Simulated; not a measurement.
Here is a crystal structure:

```cif
data_structure
_symmetry_space_group_name_H-M 'P 42/m m c'
_symmetry_Int_Tables_number 131
_cell_length_a 2.7147
_cell_length_b 2.7147
_cell_length_c 4.9803
_cell_angle_alpha 90.000
_cell_angle_beta 90.000
_cell_angle_gamma 90.000
_cell_volume 36.70
loop_
_atom_site_label
_atom_site_type_symbol
_atom_site_symmetry_multiplicity
_atom_site_Wyckoff_symbol
_atom_site_fract_x
_atom_site_fract_y
_atom_site_fract_z
_atom_site_occupancy
Cu1 Cu 2 c 0.50000 0.00000 0.50000 1
O1 O 2 f 0.50000 0.50000 0.25000 1
```

**Work out the structure from the coordinates.**

Composition: CuO. Within 0.01 Å the space group is P4_2/mmc (No. 131), primitive tetragonal. Cell content 2 Cu, 2 O; Z = 2. Cu sits among four O in a distorted square planar arrangement at 1.84 Å. O bonds to four Cu in a distorted tetrahedral arrangement at 1.84 Å. Some metal-metal contacts may not be counted. The bonds build a three-dimensional framework.

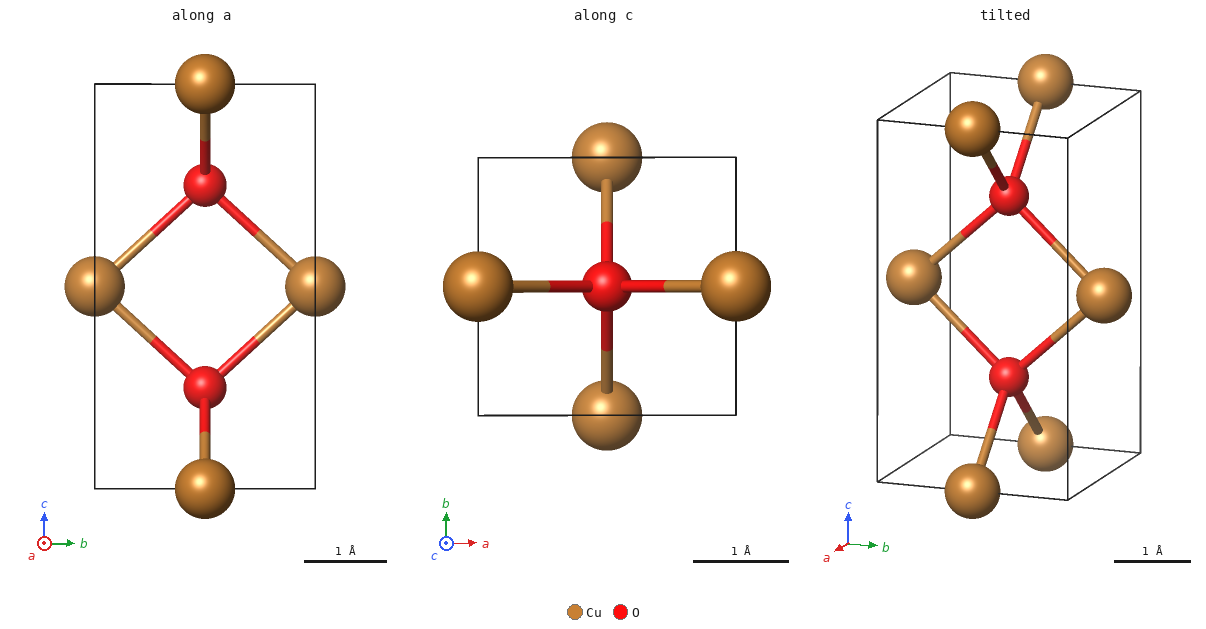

The structure above is drawn in ball-and-stick style and viewed along the a axis, along the c axis and slightly off an axis. The unit cell is outlined; an atom on or near a face, edge or corner is repeated at each equivalent position. Colours: copper orange, oxygen red.

It derives from a structure listed in the Materials Project. Earlier steps of the study may have refined or changed the cell and positions. It was set up as input for a calculation with the program.

The run behind this (4 atoms in its input) was stopped at its time limit after 8.2 min of wall time on one thread of AMD EPYC 7R43 (Zen 3), with a peak memory of 0.77 GiB. Launch command: `dft run input.yaml --threads 1 --pin off --max-ram 2560MiB --backend cpu --events-out ev --progress --plain --runs-dir out`. The host was shared with other jobs. The program was a development build.
